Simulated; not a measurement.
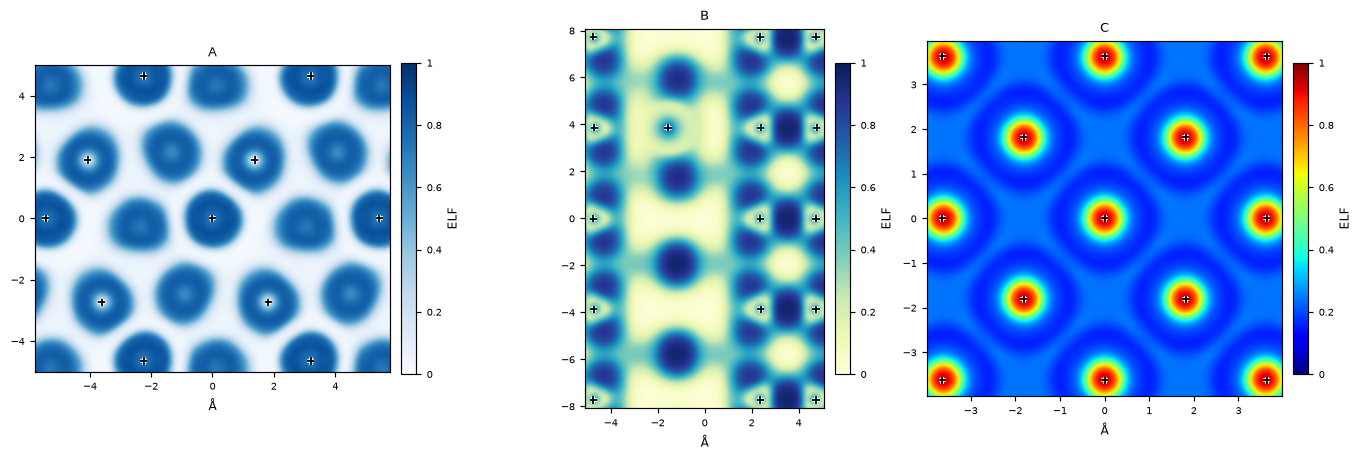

The electron localisation function of 3 systems, each on a plane through atoms (crosses mark nuclei in the plane).

Theory: DFT PBE, scalar-relativistic, plane waves, PAW.

System 1: Si32Ni (cell with a defect), the (011) plane of the calculation cell. The program warned that a starting moment wasn't kept; spin-polarised, but the moments vanished.

System 2: CaTiO3, the (011) plane of the conventional cell. Space group Pnma; changed on purpose from its base cell (volume × 0.97, shape and atoms relaxed); computed pressure about 6 GPa in this cell; computed without spin polarisation.

```
CELL_PARAMETERS angstrom
5.44258 0.00000 0.00000
0.00000 7.60284 0.00000
0.00000 0.00000 5.34228
ATOMIC_POSITIONS crystal
Ca 0.04386 0.25000 0.00918
Ca 0.95614 0.75000 0.99082
Ca 0.45614 0.75000 0.50918
Ca 0.54386 0.25000 0.49082
Ti 0.50000 0.00000 0.00000
Ti 0.50000 0.50000 0.00000
Ti 0.00000 0.00000 0.50000
Ti 0.00000 0.50000 0.50000
O 0.98005 0.25000 0.57993
O 0.01995 0.75000 0.42007
O 0.51995 0.75000 0.07993
O 0.48005 0.25000 0.92007
O 0.29162 0.04189 0.29247
O 0.70838 0.54189 0.70753
O 0.20838 0.95811 0.79247
O 0.79162 0.45811 0.20753
O 0.70838 0.95811 0.70753
O 0.29162 0.45811 0.29247
O 0.79162 0.04189 0.20753
O 0.20838 0.54189 0.79247
```

System 3: Cu, the (010) plane of the conventional cell. Space group Fm-3m; computed without spin polarisation.

> Match each panel to its system.

Panel A is system 2, CaTiO3: the plane holds Ca and O. Ca–O (2.35 Å): the ELF peaks at about 0.85 in the valence shell of O, 0.6 Å from its nucleus, and drops to about 0.10 between the two atoms (a closed-shell, largely ionic contact). Panel B is system 1, Si32Ni: the plane holds Si and Ni. Si–Si (2.36 Å): the ELF peaks at about 0.95 between the atoms, as expected for a covalent bond. Panel C is system 3, Cu: the plane holds Cu. Cu–Cu (2.57 Å): the ELF is about 0.20 at the midpoint; no localised pair shows between them.

Wall time of the runs: PBE cell relaxation, 14 s on one thread of Arm Neoverse V1; PBE fixed-volume relaxation (20 atoms), 83 s on 8 threads of Intel Xeon at 2.7 GHz; PBE relaxation (33 atoms), 2.1 min on 4 threads of Intel Xeon 6975P-C (Granite Rapids). Launch command of the longest: `dft run input.yaml --threads 4 --pin off --max-ram 10240MiB --backend cpu --events-out ev --progress --plain --runs-dir out`. Each time covers all that its run computed. The hosts were shared, and the program was a development build.
